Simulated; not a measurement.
## Run report: C₁₀N, single-point calculation (part 2 of 2)

Continued. System: C₁₀N (slab, 22 atoms in the cell). Method: DFT PBE, scalar-relativistic, plane waves, PAW, PAW set soft_1, no spin polarisation; cutoff 420 eV, 6×6×1 k-mesh, Gaussian smearing of 0.05 eV. The structure derives from an entry of the Crystallography Open Database.

## Output, continued
```
--- Forces (eV/Å), atoms counted from 1 ---
  atom   1  C     -0.04421702    -0.68943758     2.34417902
  atom   2  C      0.03945463    -0.61452802     2.47880265
  atom   3  C      0.04656372    -0.14999449    -1.94683107
  atom   4  C     -0.02549784    -0.14535410    -1.84414662
  atom   5  C     -0.01902137     1.20012439     2.49846512
  atom   6  C     -0.02707872     1.25258361     2.70317837
  atom   7  C     -0.18717969    -1.70950466    -3.99217572
  atom   8  C      0.21954619    -1.65425562    -3.77111357
  atom   9  C     -0.02600010     1.74301743     0.61620907
  atom  10  C     -0.02764982     1.62945713     0.40812212
  atom  11  C     -0.16758466    -0.07407042    -0.13728570
  atom  12  C      0.08905362     0.20792254     0.05885838
  atom  13  C      0.39650814     0.08281336     0.03559304
  atom  14  C     -0.26756034    -0.01832660     0.06557259
  atom  15  C     -0.12407080     1.32157788    -1.06231441
  atom  16  C     -0.02582538    -0.02061534    -0.04173391
  atom  17  C      0.57330234     1.09831311    -0.18040906
  atom  18  C     -0.26639013     0.28349856    -0.55434330
  atom  19  C     -1.32548139    -2.60817645     6.58081468
  atom  20  C      0.18201383    -0.00754240     0.17901256
  atom  21  N      0.01980444     0.42397558    -1.04246819
  atom  22  N      0.96731001    -1.55144942    -3.39601878
  max |Σ_I F_I| component: 3.27e-5 eV/Å
--- Band table (eV; the first three rows and the last of 20) ---
  k-point 0: bands = ["-23.4532", "-20.9102", "-19.2128", "-18.5088", "-18.3553", "-18.1728", "-17.5054", "-17.2204", "-16.3614", "-15.9619", "-15.5086", "-14.7438", "-14.3778", "-14.1629", "-13.7661", "-13.5267", "-12.6021", "-12.2259", "-12.0627", "-11.7504", "-10.2733", "-10.1530", "-9.8189", "-9.0608", "-8.5216", "-8.3787", "-8.3615", "-7.7437", "-7.1091", "-7.0905", "-6.7998", "-6.6508", "-6.3071", "-5.9293", "-5.5292", "-5.4718", "-5.1829", "-4.4434", "-3.6869", "-3.3306", "-3.2629", "-3.1845", "-2.9661", "-2.7852", "-2.6075", "-2.4155", "-1.9107", "-1.6277", "-1.2924", "-0.3646", "-0.3452", "-0.0270", "0.7410", "2.3957", "3.0281", "3.5213", "3.8874", "4.0910", "4.3081", "4.3770", "4.5727", "4.5852", "4.6916", "4.7865", "4.9870", "5.3742", "5.4337"]
  k-point 1: bands = ["-23.3258", "-20.9285", "-19.4461", "-19.2489", "-18.2315", "-18.0306", "-17.5386", "-16.6575", "-16.3695", "-15.8559", "-15.4467", "-14.6379", "-14.3341", "-14.1228", "-13.7456", "-13.5859", "-12.9259", "-12.3957", "-11.8270", "-11.2480", "-10.2369", "-10.0968", "-9.8046", "-8.9537", "-8.7086", "-8.5087", "-8.4593", "-7.8313", "-7.3500", "-7.0278", "-6.9162", "-6.6290", "-6.2928", "-5.9759", "-5.3167", "-5.2931", "-5.0919", "-4.7972", "-3.5924", "-3.3981", "-3.3541", "-3.2172", "-2.9458", "-2.8151", "-2.6258", "-2.4168", "-1.9845", "-1.6337", "-1.2867", "-0.6498", "-0.4455", "-0.2732", "0.7813", "2.3710", "2.9858", "3.6672", "4.0312", "4.2748", "4.4467", "4.4876", "4.5445", "4.6419", "4.7586", "4.9545", "5.2326", "5.5198", "5.5927"]
  k-point 2: bands = ["-22.9691", "-21.2942", "-19.9344", "-19.2494", "-18.5958", "-18.0905", "-17.5155", "-16.5128", "-15.9472", "-15.6044", "-15.1203", "-14.6506", "-14.3132", "-14.0451", "-13.8719", "-13.5684", "-12.9286", "-12.3705", "-11.2437", "-10.6882", "-10.2400", "-10.0880", "-9.8512", "-8.9529", "-8.7331", "-8.7074", "-8.6787", "-8.4644", "-7.8402", "-7.0256", "-6.7560", "-6.6118", "-6.3624", "-6.1035", "-5.8581", "-4.9552", "-4.7574", "-4.4726", "-3.7809", "-3.4316", "-3.3160", "-3.1217", "-2.9575", "-2.7467", "-2.6101", "-2.3468", "-2.1719", "-1.6790", "-1.4274", "-1.2827", "-0.8910", "-0.3940", "0.7209", "2.3375", "3.0729", "3.8023", "3.9849", "4.5377", "4.6934", "4.7763", "4.8731", "4.9262", "5.1106", "5.4291", "5.5255", "5.8361", "5.9607"]
  k-point 19: bands = ["-21.7693", "-21.7076", "-20.3772", "-20.3068", "-18.8915", "-18.8142", "-17.7435", "-17.5971", "-15.8517", "-14.6778", "-14.2378", "-14.1008", "-14.0058", "-13.7108", "-12.3088", "-12.2638", "-11.5883", "-11.4177", "-10.8432", "-10.8200", "-10.3447", "-10.3437", "-9.3905", "-9.3537", "-9.1108", "-9.0977", "-8.5178", "-8.4463", "-8.2571", "-8.1873", "-7.8153", "-7.7871", "-7.4636", "-7.4075", "-6.5834", "-6.5429", "-5.7092", "-4.2311", "-3.8294", "-3.1544", "-3.0010", "-2.9528", "-2.7452", "-2.6282", "-2.4737", "-2.3823", "-2.2892", "-1.8122", "-1.6224", "-1.2726", "-1.2113", "-0.4574", "0.6831", "2.9719", "3.4508", "3.5505", "4.6285", "4.6763", "5.2620", "5.6270", "5.9304", "6.1567", "6.3399", "6.4028", "6.4947", "6.5590", "6.6821"]
```

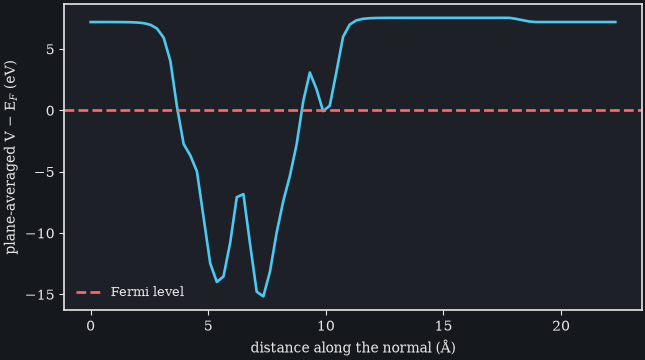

Figure 1. Plane average of the electrostatic potential energy of an electron across the cell, from the Fermi level. The vacuum level lies 7.54 eV above the Fermi level on the upper side and 7.20 eV on the lower.

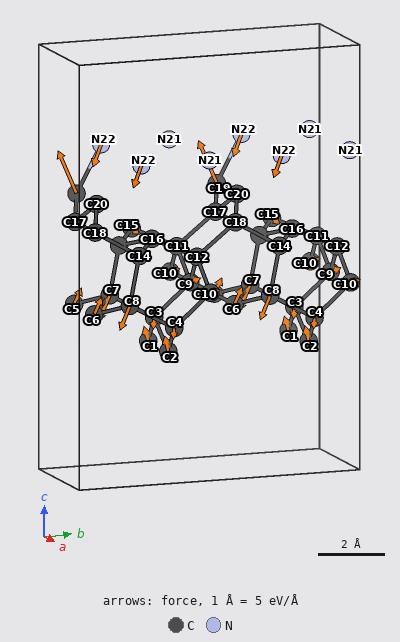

Figure 2. Forces on the atoms as orange arrows (ball-and-stick view of the 1 × 2 repeat of the cell, with the vacuum cut short, seen slightly off an axis; atoms are numbered from 1 in the order of the input); the smallest are left out. The largest act on C19 (7.20 eV/Å); C7 (4.35 eV/Å); C8 (4.12 eV/Å); N22 (3.86 eV/Å), among others. The geometry is not a stationary point of this energy.

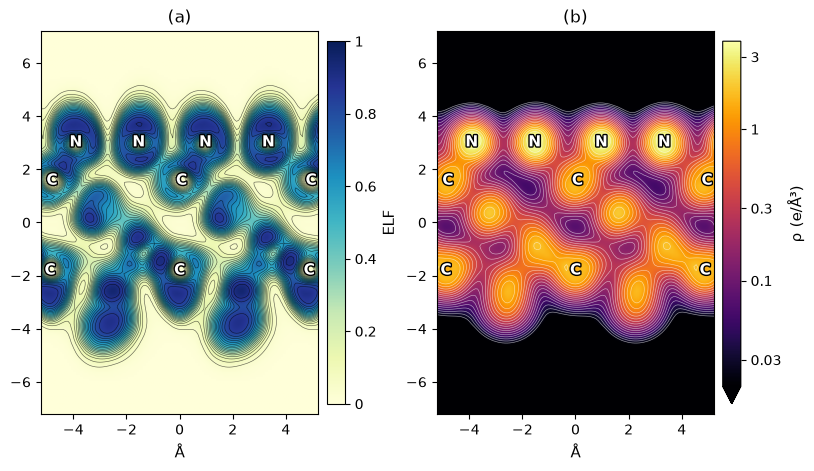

Figure 3. (a) electron localisation function; (b) valence electron density on the (100) plane of the calculation cell, a cut from vacuum to vacuum. Atoms in the plane: C and N. The density dies away to nearly zero in the vacuum. Core electrons are frozen (PAW), so the fields are smoothed inside the atomic spheres.

The run was set up as follows.

## The input
```yaml
crystal:
  lattice:
    - [5.0231639039, 0.0, 0.0]
    - [-1.255790976, 4.7123390274, 0.0]
    - [0.0, 0.0, 22.5881796767]
  atoms:
    - { symbol: C, position: [0.1817270501, 0.7269082003, 0.1770837694] }
    - { symbol: C, position: [0.6817270501, 0.7269082003, 0.1770837694] }
    - { symbol: C, position: [0.4247982874, 0.6991931497, 0.2162749884] }
    - { symbol: C, position: [0.9247982874, 0.6991931497, 0.2162749884] }
    - { symbol: C, position: [0.0586753989, 0.2347015955, 0.2305120015] }
    - { symbol: C, position: [0.5586753989, 0.2347015955, 0.2305120015] }
    - { symbol: C, position: [0.3511126074, 0.4044504294, 0.2482688348] }
    - { symbol: C, position: [0.8511126074, 0.4044504294, 0.2482688348] }
    - { symbol: C, position: [0.4849897188, 0.9399588753, 0.2625058479] }
    - { symbol: C, position: [0.9849897188, 0.9399588753, 0.2625058479] }
    - { symbol: C, position: [0.2292626794, 0.9170064995, 0.3042179586] }
    - { symbol: C, position: [0.7292626794, 0.9170064995, 0.3042179586] }
    - { symbol: C, position: [0.3665495776, 0.4663725102, 0.3154390383] }
    - { symbol: C, position: [0.8665495776, 0.4663725102, 0.3154390383] }
    - { symbol: C, position: [0.1543040089, 0.6171751838, 0.3306208361] }
    - { symbol: C, position: [0.6543040089, 0.6171751838, 0.3306208361] }
    - { symbol: C, position: [0.2933854647, 0.173795389, 0.3493247102] }
    - { symbol: C, position: [0.7933854647, 0.173795389, 0.3493247102] }
    - { symbol: C, position: [0.0625066311, 0.2503426681, 0.3802068073] }
    - { symbol: C, position: [0.5625066311, 0.2503426681, 0.3802068073] }
    - { symbol: "N", position: [0.0433854647, 0.9165568837, 0.4439569642] }
    - { symbol: "N", position: [0.0433854647, 1.4310338943, 0.4439569642] }
basis:
  ecutwfc: 420
kpoints:
  mp_grid: { grid: [6, 6, 1] }
hamiltonian:
  xc: pbe
  pseudopotentials: { kind: paw, paw: { folder: soft_1 } }
scf:
  occupations: { method: gaussian, width: 0.05 }
output:
  forces: true
  eigenvalues: true
  write_density: true
  write_potential: true
  elf: true
  volumetric_format: npy
efield:
  axis: 3
  dipole_correction: true
  ramp_width: 0.04
```

Launch command:
```bash
dft run input.yaml --threads 2 --pin off --max-ram 6144MiB --backend cpu --events-out ev --progress --plain --runs-dir out
```

## Summary

```csv
quantity,value
outcome,converged
electrons treated,90
free energy,−5752.6479 eV
"work function, top face",7.54 eV
"work function, bottom face",7.20 eV
Fermi energy,−2.407 eV
gap on the k-point mesh,none (metallic)
work function (upper face),7.54 eV
largest force (length of the vector),7.202 eV/Å
hardware,"2 threads of Arm Neoverse N1, 98 GiB of memory available, shared host"
wall time,1.9 min (CPU time 3.7 min)
peak memory,1.1 GiB
```

## Notes

Warnings of the run: the exchange-correlation potential is rough where the density is thin.
